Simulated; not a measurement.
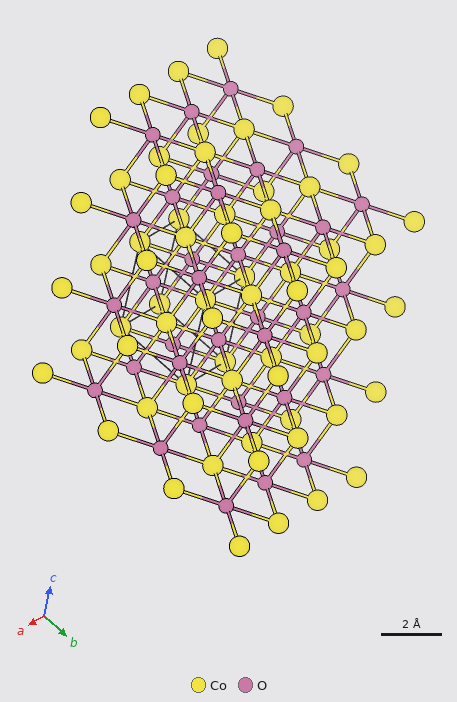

Fig. 1: The input geometry (ball-and-stick view of the cell of the calculation, repeated 3 × 3 × 3, seen slightly off an axis). Near neighbours in the crystal (not all of them lie inside the picture): Co has 6 O at 2.11 to 2.13 Å; O has 6 Co at 2.11 to 2.13 Å.

# CoO: band-structure calculation (part 1 of 2)

System: CoO (I4/mmm, 2 atoms in the cell).
Method: DFT, LDA, PAW with the program's default frozen-core files, scalar-relativistic, spin-polarised.

The structure derives from an entry of the Crystallography Open Database. It belongs to a series of runs on one base structure; here: PAW files in place of LAPW. Figures and captions count atoms from 1; the log counts them from 0 in places.

## Input
```yaml
crystal:
  lattice:
    - [-1.5080001529, 1.5080001529, 2.1072499549]
    - [1.5080001529, -1.5080001529, 2.1072499549]
    - [1.5080001529, 1.5080001529, -2.1072499549]
  atoms:
    - { symbol: Co, position: [0.0, 0.0, 0.0], spin: 2.0 }
    - { symbol: O, position: [0.5, 0.5, 0.0] }
magnetization:
  spin_polarized: true
kpoints:
  mp_grid: { grid: [13, 13, 15] }
  band_path:
    path:
      - [0.0, 0.0, 0.0]
      - [0.0, 0.0, 0.5]
      - [0.25, 0.25, 0.25]
      - [0.0, 0.5, 0.0]
      - [0.0, 0.0, 0.0]
      - [0.5, 0.5, -0.5]
      - [0.3780296839, 0.6219703161, -0.3780296839]
      - [-0.3780296839, 0.3780296839, 0.3780296839]
      - [0.0, 0.0, 0.0]
    npoints: 14
scf:
  occupations: { method: fermi_dirac, width: 0.03 }
hamiltonian:
  xc: lda
  pseudopotentials: { kind: paw }
output:
  forces: true
  stress: true
  eigenvalues: true
  efg: { contact_densities: true }
  populations: true
  bader: true
  dos: { projected: true, de: 0.2, e_range: [-14, 8] }
  write_density: true
  write_potential: true
  elf: true
  volumetric_format: npy
```

Hardware: 1 thread of Intel Xeon (Sapphire Rapids), 64 GiB of memory available, shared host.

Run as:
```bash
dft run input.yaml --threads 1 --pin off --max-ram 3072MiB --backend cpu --events-out ev --progress --plain --runs-dir out
```

## What the program printed
```
Warning: crystal.symmetry: narrowed to the stabiliser of the k-point mesh — unitary ops 16 → 4; excluded 12 operations that carry a point of the 13×13×15 mesh (shift [0, 0, 0]) off the mesh (the run samples exactly the mesh kpoints.mp_grid names, as under crystal.symmetry.detect: false, and its converged state has the mesh's symmetry, not the crystal's; ε∞, the Born charges and the force constants of a linear response (`dielectric:` by the response, `phonons.method: dfpt`) are averaged over those of the crystal's operations that the state keeps within a tolerance, where `mesh_tensors`, `unaveraged_element` or `gamma_mean_max_change_ev_ang2` stands beside them; a row that `dielectric.field_direction` solves alone is averaged likewise, with nothing beside; a Γ-centred mesh of equal divisions is mapped onto itself by every operation and keeps the whole group, as does a half-shifted one under kpoints.further_shifts: images)
Engine: dft, x86_64-unknown-linux-gnu
Pseudopotentials: kind: paw
Pseudopotential: Co, paw, valence charge 17, recommended cutoff 420 eV (normal), Co.paw
Pseudopotential: O, paw, valence charge 6, recommended cutoff 420 eV (normal), O.paw
Functional definition: SPW92
  exchange = slater_x
  correlation = pw_c
Crystal: 2 atoms, lattice volume = 19.168 Å³
Basis set: ecut = 420 eV, 339 PW (Γ)
Bands: 17, of which v1, the nominal top of the filled ones, is band 12 counted from 1 (11 counted from 0)
Symmetry: 4 space group operations
k-points: 686 of 2535
Non-local potential: Co, projectors of the file, l = 0: 3, l = 1: 2, l = 2: 3, l = 3: 1
Non-local potential: O, projectors of the file, l = 0: 2, l = 1: 2, l = 2: 1
PAW form: soft (Blöchl's): semilocal exchange-correlation on the pseudo side does not see the compensation charge
PAW frozen core: Co, regenerated for the run's functional, and the local potential with it (the file was generated under x = pbe(κ = 0.804, μ = 0.2195149727645171), c = pbe(β = 0.06672455060314922))
PAW frozen core: O, regenerated for the run's functional, and the local potential with it (the file was generated under x = pbe(κ = 0.804, μ = 0.2195149727645171), c = pbe(β = 0.06672455060314922))
PAW one-centre angular grid: Co, 590 points (default); XC on 64 Gauss nodes
PAW one-centre angular grid: O, 110 points (default); XC on 64 Gauss nodes
Initial density: superposition of atomic densities (chi_scale 0.1, normalization cell, long waves kept (reshape's long-wave potential 0.00 eV rms))
Starting moments: Σ|m| = 2 μB on 1 of 2 sites
Initial wavefunctions: pseudopotential atomic-orbital guess
Functional: x = slater, c = lda
SCF iter   1: F=—  HF=-5615.296697 eV  |F-HF|=—  |Δ(HF+E_count)|=         —  Δρ=1.22e-1 (↑9.51e-2 ↓1.22e-1)  dr2=6.83e0  dr2_m=6.67e-2  M=1.844 μB ∫|m|=1.844 μB  β_m=0.30  ethr=3.10e-3  ⟨swp⟩=5.0  Hψ=103992  notcnv=0
Mixer restart at iter 1: flushing history
preconditioner: auto → none  [metal: Δε(μ)=0.001 eV  Ē_g=12.916 eV  σ=0.030 eV  W_gap=0.00  n_scr=8 (ndim 8)  ℏωp=32.8 eV  f_vac=0.000  D(μ)=6.52/eV (n_scr^D=168)  sad-step TF]
SCF iter   2: F=—  HF=-5616.033462 eV  |F-HF|=—  |Δ(HF+E_count)|=   7.37e-1  Δρ=7.32e-2 (↑7.32e-2 ↓5.83e-2)  dr2=5.78e-1  dr2_m=5.97e-1  M=2.464 μB ∫|m|=2.464 μB  β_m=0.34  ethr=3.10e-3  ⟨swp⟩=3.3  Hψ=58745  notcnv=0  defer=649
SCF iter   3: F=—  HF=-5616.341120 eV  |F-HF|=—  |Δ(HF+E_count)|=   3.08e-1  Δρ=8.76e-2 (↑6.71e-2 ↓8.76e-2)  dr2=1.28e-1  dr2_m=9.84e-1  M=2.858 μB ∫|m|=2.860 μB  β_m=0.16  ethr=2.51e-3  ⟨swp⟩=2.0  Hψ=40386  notcnv=0  defer=637
SCF iter   4: F=—  HF=-5615.985909 eV  |F-HF|=—  |Δ(HF+E_count)|=         —  Δρ=3.26e-2 (↑2.22e-2 ↓3.26e-2)  dr2=4.00e-1  dr2_m=3.06e-2  M=2.473 μB ∫|m|=2.476 μB  β_m=0.67  ethr=5.57e-4  ⟨swp⟩=2.2  Hψ=43432  notcnv=0  defer=672
Mixer restart at iter 4: flushing history
SCF iter   5: F=—  HF=-5616.247328 eV  |F-HF|=—  |Δ(HF+E_count)|=   2.61e-1  Δρ=7.70e-2 (↑4.13e-2 ↓7.70e-2)  dr2=8.10e-1  dr2_m=3.98e-1  M=2.937 μB ∫|m|=2.945 μB  β_m=0.35  ethr=5.57e-4  ⟨swp⟩=3.1  Hψ=54289  notcnv=0  defer=673  recentre
SCF iter   6: F=—  HF=-5616.131000 eV  |F-HF|=—  |Δ(HF+E_count)|=   1.16e-1  Δρ=1.74e-2 (↑1.72e-2 ↓1.74e-2)  dr2=4.27e-2  dr2_m=3.87e-2  M=2.620 μB ∫|m|=2.625 μB  β_m=0.66  ethr=5.57e-4  ⟨swp⟩=3.0  Hψ=55814  notcnv=0  defer=668
SCF iter   7: F=—  HF=-5616.323460 eV  |F-HF|=—  |Δ(HF+E_count)|=   1.92e-1  Δρ=3.15e-2 (↑7.30e-3 ↓3.15e-2)  dr2=8.53e-2  dr2_m=5.58e-2  M=2.865 μB ∫|m|=2.874 μB  β_m=0.58  ethr=1.86e-4  ⟨swp⟩=2.8  Hψ=52954  notcnv=0  defer=659
SCF iter   8: F=—  HF=-5616.297028 eV  |F-HF|=—  |Δ(HF+E_count)|=   2.64e-2  Δρ=8.66e-3 (↑7.35e-3 ↓8.66e-3)  dr2=2.36e-3  dr2_m=1.04e-2  M=2.881 μB ∫|m|=2.892 μB  β_m=0.49  ethr=1.86e-4  ⟨swp⟩=3.2  Hψ=45887  notcnv=0  defer=659
SCF iter   9: F=—  HF=-5616.293466 eV  |F-HF|=—  |Δ(HF+E_count)|=   3.56e-3  Δρ=6.07e-3 (↑6.06e-3 ↓6.07e-3)  dr2=3.77e-3  dr2_m=5.32e-3  M=2.888 μB ∫|m|=2.900 μB  β_m=0.62  ethr=1.03e-5  ⟨swp⟩=2.1  Hψ=50393  notcnv=0  defer=711
SCF iter  10: F=—  HF=-5616.298713 eV  |F-HF|=—  |Δ(HF+E_count)|=   5.25e-3  Δρ=1.67e-3 (↑1.62e-3 ↓1.67e-3)  dr2=5.69e-4  dr2_m=2.90e-4  M=2.883 μB ∫|m|=2.894 μB  β_m=0.81  ethr=1.03e-5  ⟨swp⟩=2.0  Hψ=40294  notcnv=0  defer=711
SCF iter  11: F=—  HF=-5616.299695 eV  |F-HF|=—  |Δ(HF+E_count)|=   9.82e-4  Δρ=2.44e-4 (↑2.44e-4 ↓2.34e-4)  dr2=2.05e-5  dr2_m=1.47e-6  M=2.882 μB ∫|m|=2.893 μB  β_m=0.91  ethr=2.47e-6  ⟨swp⟩=2.0  Hψ=37033  notcnv=0  defer=708
SCF iter  12: F=—  HF=-5616.299758 eV  |F-HF|=—  |Δ(HF+E_count)|=   6.28e-5  Δρ=7.60e-5 (↑4.40e-5 ↓7.60e-5)  dr2=5.71e-7  dr2_m=4.19e-7  M=2.882 μB ∫|m|=2.893 μB  β_m=0.81  ethr=8.89e-8  ⟨swp⟩=2.0  Hψ=32940  notcnv=0  defer=708
SCF iter  13: F=—  HF=-5616.299760 eV  |F-HF|=—  |Δ(HF+E_count)|=   2.40e-6  Δρ=2.60e-5 (↑1.46e-5 ↓2.60e-5)  dr2=2.77e-8  dr2_m=6.71e-8  M=2.882 μB ∫|m|=2.893 μB  β_m=0.90  ethr=2.48e-9  ⟨swp⟩=2.0  Hψ=33614  notcnv=0  defer=708
SCF iter  14: F=—  HF=-5616.299760 eV  |F-HF|=—  |Δ(HF+E_count)|=   4.77e-8  Δρ=4.79e-6 (↑6.70e-7 ↓4.79e-6)  dr2=2.26e-9  dr2_m=1.02e-9  M=2.882 μB ∫|m|=2.893 μB  β_m=0.89  ethr=1.21e-10  ⟨swp⟩=2.2  Hψ=33195  notcnv=0  defer=708
SCF iter  15: F=-5616.299760 eV  HF=-5616.299760 eV  |F-HF|=2.81e-10  |Δ(HF+E_count)|=  4.97e-10  Δρ=1.78e-6 (↑8.51e-7 ↓1.78e-6)  dr2=3.38e-10  dr2_m=2.34e-10  M=2.882 μB ∫|m|=2.893 μB  ethr=9.83e-12  ⟨swp⟩=6.2  Hψ=124119  notcnv=0
SCF 1 converged in 15 iterations: F = -5616.299760 eV  dr2 = 3.38e-10
  greatest PAW one-centre occupation: 1.004 electrons in one spin orbital (limit 2), on the Co atom at site 0 (counted from 0), in its partial waves of l = 1
```

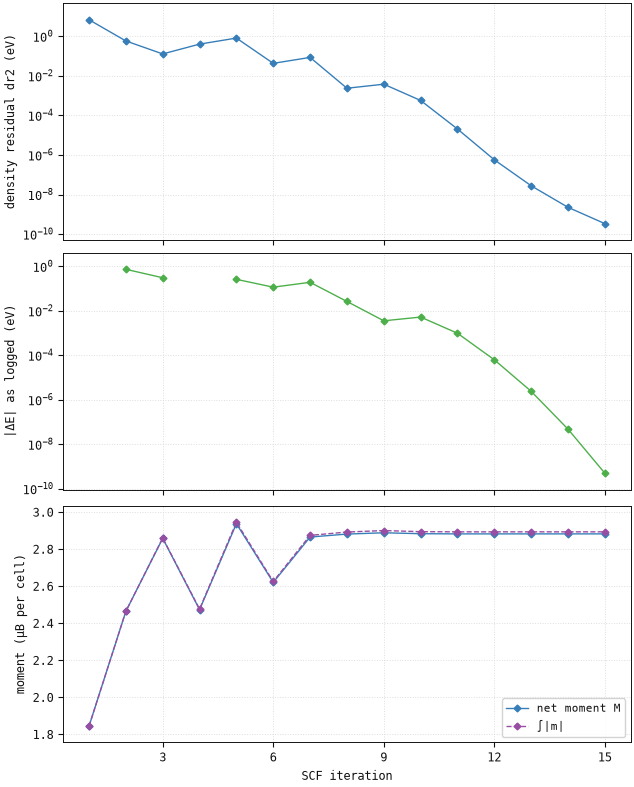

Fig. 2: Convergence of the self-consistent field: density residual dr2, size of the energy change and magnetic moment against the SCF iteration. The residual falls unevenly and jumps up by a factor of two or more 3 times on the way down. The net moment goes from 1.8 to 2.9 μB per cell.

```
NSCF: frozen V_eff on 113 k-points
SCF converged after 15 iterations
Magnetization: 2.8824 μB (12.9412 up, 10.0588 down)
Absolute magnetization: 2.8934 μB (∫|ρ↑−ρ↓|, with the PAW one-centre terms)
Spin contamination: 0.0077 ħ² per cell (⟨S²⟩ above its minimum at these occupations)
Per-site moments (μB) at R_I (Å): [(2.4150442282066464, 0.8692406063962499), (0.34180509056096675, 0.8692406063962499)]
Free energy (F): -5616.299760 eV
Harris-Foulkes:  -5616.299760 eV  (|F-HF|=2.81e-10)
Internal energy: -5616.288412 eV  (E = F + TS)
E sigma→0 (E₀):  -5616.294086 eV
Entropy (-TS):   -0.011348 eV (-5.674 meV/atom)
Fermi energy:    13.716773 eV
--- Per-component energies (eV) ---
  E_band       = -306.615948
  E_kinetic    = 616.445225
  E_local      = -3424.636417  (includes V_loc(G=0)·N_el)
  E_nonlocal   = 520.023960
  E_hartree    = 1401.123901
  E_xc         = -225.668387
  E_vxc        = -292.029675  (∫ρ·V_xc dr)
  E_paw        = -1602.104184  (= ΣΔE_a)
  E_vpaw       = -528.669863  (= ΣTr[D̂ρ^β])
  E_aug_tail   = 0.002457  (compensation charges beyond the density's cutoff)
  E_ewald      = -2901.990140
  E_core_change = 0.515172  (= ΣΔE_core)
  E_smearing   = -0.011348  (= −TS)
  E_closure    = -0.000000  (closes the sum)
  Σ components = -5616.299760   (vs F -5616.299760, Δ=0.00e0)
--- Forces (eV/Å), atoms counted from 1 ---
  atom   1  Co     0.00000000    -0.00000000     0.00000000
  atom   2  O     -0.00000000     0.00000000     0.00000000
  max |Σ_I F_I| component: 1.37e-31 eV/Å
--- Stress (GPa, compression-positive) ---
      -17.662569       0.008305      -0.002630
        0.008305     -17.662569      -0.002630
       -0.002630      -0.002630     -17.907653
  P = ⅓ Tr σ = -17.7443 GPa (-177.443 kbar)
--- PAW observables at the nuclei: V_zz in 10²¹ V/m², potentials from the cell's mean, atoms counted from 1 ---
  atom   1  Co V_zz =    +0.051198   η = 0.7072   by run symmetry: allowed
            electrostatic potential = -3387.294540 V   contact ρ = 114035.050448 e/Å³   contact ρ_s (e/Å³): all electrons -1.422003, valence +5.091359
  atom   2  O  V_zz =    +0.140507   η = 0.1205   by run symmetry: allowed
            electrostatic potential = -626.683818 V   contact ρ = 2125.707539 e/Å³   contact ρ_s (e/Å³): all electrons +2.704633, valence +3.259703
--- Band table (eV; the first three rows and the last of 1372) ---
```

Time and hardware: the run behind this (2 atoms in its input) took 54 s (wall time) on one thread of Intel Xeon Platinum 8488C (Sapphire Rapids). The machine was shared, so the time is rough. The program was a development build.
